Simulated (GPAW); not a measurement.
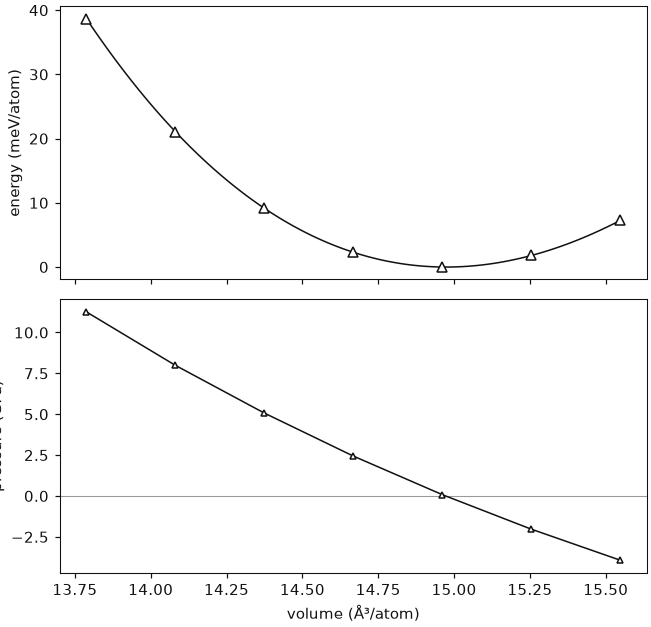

Method: PAW DFT in plane waves, on a grid or in atomic orbitals, no spin polarisation; energies at scaled volumes of the given cell, shape and fractions fixed, counted from the fit's minimum, third-order Birch-Murnaghan fit (GPAW 26.7.0). Level: r2SCAN.

```json
{"setting": "k mesh", "value": "12×12×11"}
{"setting": "occupations", "value": "Fermi–Dirac"}
{"setting": "smearing width", "value": "0.05 eV"}
{"setting": "potentials", "value": "GPAW PAW data sets (gpaw data 1.2.1)"}
{"setting": "wave cutoff", "value": "600 eV"}
{"setting": "program settings", "value": "basis pw"}
```

Cell as given: a = 2.621 Å, b = 2.621 Å, c = 2.466 Å, α = 90.00°, β = 90.00°, γ = 120.00°; 1 atom.

**Figure.** Energy and pressure against volume for Si, space group P6/mmm (No. 191).

A third-order Birch–Murnaghan fit gives V0 = 14.97 Å³/atom, B0 = 113 GPa and B′ = 4.5. The energy is 38.66 meV/atom at volume 13.79 Å³/atom and 7.27 meV/atom at 15.55 Å³/atom; the lowest computed point is at volume 14.96 Å³/atom (0.00 meV/atom). The pressure falls from 11.26 GPa at volume 13.79 Å³/atom to −3.93 GPa at 15.55 Å³/atom, and changes sign near 14.97 Å³/atom.

Keep in mind: the atomic fractions, and in a volume scan the shape, are frozen while scaling, which makes layered, chain and framework solids too stiff.

Input of the run:
```
from ase import Atoms
from ase.eos import EquationOfState
from ase.io import Trajectory
from ase.units import GPa
from ase.parallel import parprint
from gpaw import GPAW, PW

atoms = Atoms(['Si'],
              cell=[[2.6205428149, 0.0, 0.0],
                    [-1.3102714075, 2.2694566494, 0.0],
                    [0.0, 0.0, 2.46635439]],
              scaled_positions=[[0.0, 0.0, 0.0]],
              pbc=True)

traj = Trajectory('eos.traj', 'w')
volumes, energies = [], []
for x in [0.94, 0.96, 0.98, 1.0, 1.02, 1.04, 1.06]:
    a = atoms.copy()
    a.set_cell(atoms.cell * x**(1 / 3), scale_atoms=True)
    calc = GPAW(mode=PW(600),
                xc='MGGA_X_R2SCAN+MGGA_C_R2SCAN',
                kpts={'size': (12, 12, 11), 'gamma': True},
                occupations={'name': 'fermi-dirac', 'width': 0.05},
                nbands=8,
                convergence={'density': 1e-05, 'energy': 1e-05},
                maxiter=150,
                txt=f'eos-{x:.2f}.txt')
    a.calc = calc
    energies.append(a.get_potential_energy(force_consistent=True))
    volumes.append(a.get_volume())
    p = -a.get_stress()[:3].mean() / GPa
    calc.write(f'eos-{x:.2f}.gpw')
    traj.write(a)
    parprint(f'{x:.2f} {volumes[-1]:10.4f} A^3 {energies[-1]:14.6f} eV {p:9.3f} GPa', flush=True)

v0, e0, B = EquationOfState(volumes, energies, eos='birchmurnaghan').fit()
parprint(f'V0 = {v0:.4f} A^3, E0 = {e0:.6f} eV, B0 = {B / GPa:.2f} GPa')
```

Command:
```bash
OMP_NUM_THREADS=1 mpirun -n 4 gpaw python run.py
```

Time and hardware: the r2SCAN equation of state behind this needed 67 s of wall time on 4 MPI ranks of Arm Neoverse V1. The host was shared with other jobs.
